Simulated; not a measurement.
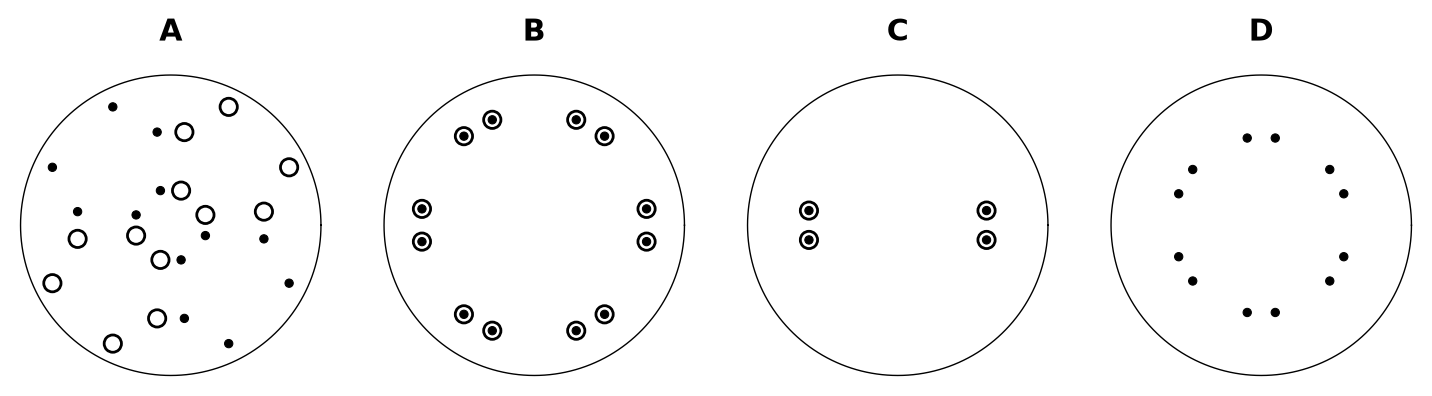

Stereographic projection: filled dots lie in the upper hemisphere, open rings in the lower. Each shows the poles of one general form. The c axis points at the viewer. Computed from the symmetry of the structures below (computed or model cells, partly hypothetical).

Question: Match each stereogram to its crystal.
1. MoSe2, P6_3/mmc (No. 194)
2. TiSi, Cmmm (No. 65)
3. GaAs, No. 216, F-43m
4. GaSb, No. 186, P6₃mc

Answer: A is 3 (point group -43m); B is 1 (point group 6/mmm); C is 2 (point group mmm); D is 4 (point group 6mm).

Timing: 4 timed runs behind this took 1.8 to 78 s of wall time each, on 1 to 4 threads of AMD EPYC 9R45 (Zen 5) or Intel Xeon Platinum 8259CL (Skylake/Cascade Lake), where recorded. Some shared hosts; development build.
